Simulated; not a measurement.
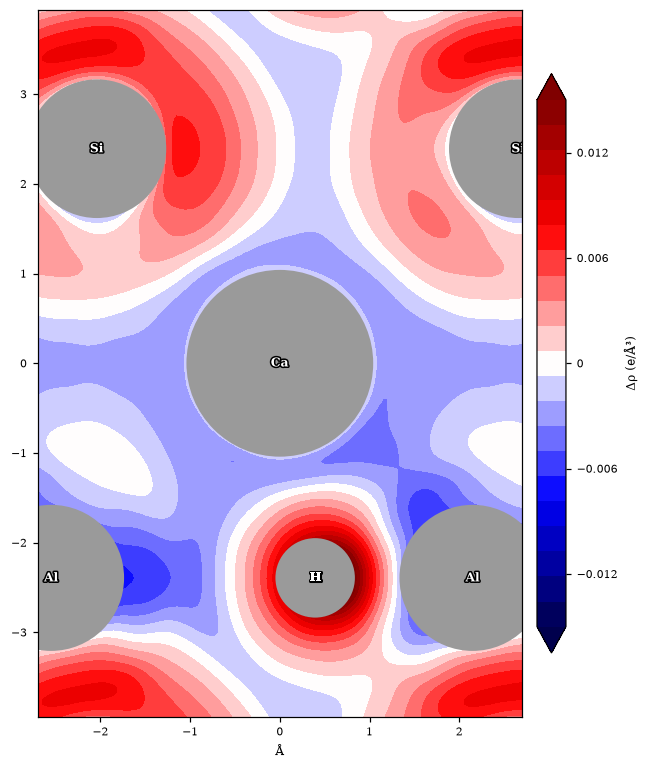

CaAlSiH: difference of two self-consistent densities at the same geometry, ρ(r2SCAN) − ρ(PBE), on the (110) plane of the conventional cell. Grey discs cover the cores, where the PAW densities can't be compared. Cores are masked to 1.0 Å (Ca), 0.8 Å (Al), 0.8 Å (Si) and 0.4 Å (H).

Space group P3m1. The cell comes from a database of computed structures, not from a measurement.

Both runs: unnamed code, scalar-relativistic, plane waves and PAW, same cutoff, k-points and PAW files (made with PBE).

Question: How does the change of level move the electrons?

Answer: Against PBE, and outside the masked cores, the largest gain lies at the edge of the masked core of H, and the largest loss, 0.006 e/Å³, lies 0.9 Å from an aluminium nucleus.
Bader charges are Ca +1.39, Al +1.77, Si −2.33 and H −0.83 e with PBE and Ca +1.44, Al +1.88, Si −2.47 and H −0.85 e with r2SCAN.
At this volume the pressure is 0 GPa with PBE and −1 GPa with r2SCAN.
The gap on the mesh is 0.37 eV with PBE and 0.62 eV with r2SCAN.

Of two timed runs behind this (inputs of 4 atoms), the shorter took 73 s of wall time and the longer 87 s, on one thread of Arm Neoverse N1. The hosts were shared, so the times are rough. The program was a development build.
